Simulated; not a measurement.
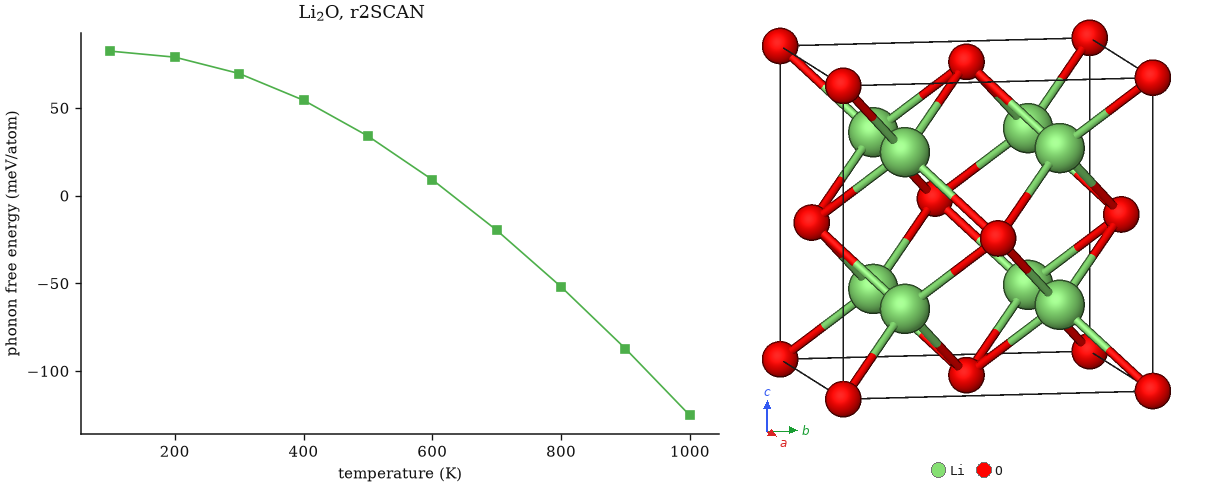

The picture above shows the phonon free energy against temperature for Li₂O, space group Fm-3m (No. 225). The conventional cell is drawn beside the plot.

Structure:
```yaml
crystal:
  lattice:
    - [0.00000, 2.28656, 2.28656]
    - [2.28656, 0.00000, 2.28656]
    - [2.28656, 2.28656, 0.00000]
  atoms:
    - { symbol: Li, position: [0.25000, 0.25000, 0.25000] }
    - { symbol: Li, position: [0.75000, 0.75000, 0.75000] }
    - { symbol: O, position: [0.00000, 0.00000, 0.00000] }
```

How it was computed, with an electronic-structure code: plane-wave density functional theory, PAW datasets, Gaussian smearing 0.05 eV: harmonic lattice thermodynamics at fixed volume from displacements in the supercell given; kB is Boltzmann's constant. Level: r2SCAN, no spin polarisation.

```csv
setting,value
PAW set,soft_2
wave cutoff,500 eV
symmetry use,detected
k mesh of unit cell,8×8×8
supercell,"(2, 2, 2)"
```

From this curve and the settings, what does the calculation give for the phonon entropy and phonon heat capacity at the same points?

The phonon entropy rises from 0.126 kB/atom at temperature 100 K to 4.566 kB/atom at 1000 K. The phonon heat capacity rises from 0.390 kB/atom at temperature 100 K to 2.891 kB/atom at 1000 K.

```csv
temperature (K),phonon entropy (kB/atom),phonon heat capacity (kB/atom)
100,0.126,0.390
200,0.724,1.423
300,1.436,2.069
400,2.083,2.410
500,2.643,2.599
600,3.128,2.712
700,3.552,2.784
800,3.927,2.832
900,4.262,2.866
1000,4.566,2.891
```

Cost: the r2SCAN phonon run behind this took 5.1 min of wall time on 4 threads of Intel Xeon at 2.5 GHz (Skylake/Cascade Lake), with a peak memory of 6.9 GiB. The command was `dft run input.yaml --threads 4 --pin off --max-ram 7168MiB --backend cpu --events-out ev --progress --plain --runs-dir out`. The host was shared, and the program was a development build.
